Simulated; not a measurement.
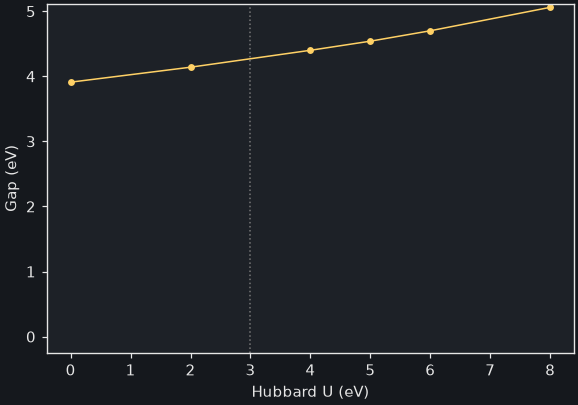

Band gap on the k mesh against U. One run is left out (dotted line).

System: LiTaO₃, space group R3c, 10 atoms in the primitive cell; a = 5.154 Å, c = 13.783 Å (hexagonal axes). A Hubbard U on Ta d is varied. Method: PBE, built-in PAW, no spin polarisation, no spin-orbit coupling, 5×5×5 k mesh in the self-consistent step, 420 eV cutoff.

```
U (eV)  gap (eV)
     0      3.91
     2      4.14
     4      4.40
     5      4.54
     6      4.70
     8      5.06
```

Question: Estimate the gap at U = 3 eV.

Answer: A parabola through the gapped points gives 4.26 eV; the run gives 4.26 eV.

The gap goes from 3.91 eV at U = 0 eV to 5.06 eV at U = 8 eV. For each eV of U it grows by 0.11 eV at first and by 0.18 eV at the end.

Odd divisions of the mesh miss points on the zone boundary, where band edges often lie, so the gap on the mesh can be too wide. Spin-orbit coupling is left out, which matters for Ta. LDA, GGA and most meta-GGA functionals understate gaps. The size of a U depends on the program's projectors, so values don't carry over to other programs.

Run times: 7 timed runs behind this (inputs of 10 atoms) needed 9.4 to 14 s of wall time each (median 9.9 s), on 4 threads of Arm Neoverse V1 or Arm Neoverse V2. The hosts were shared, so the times are rough. The program was a development build.
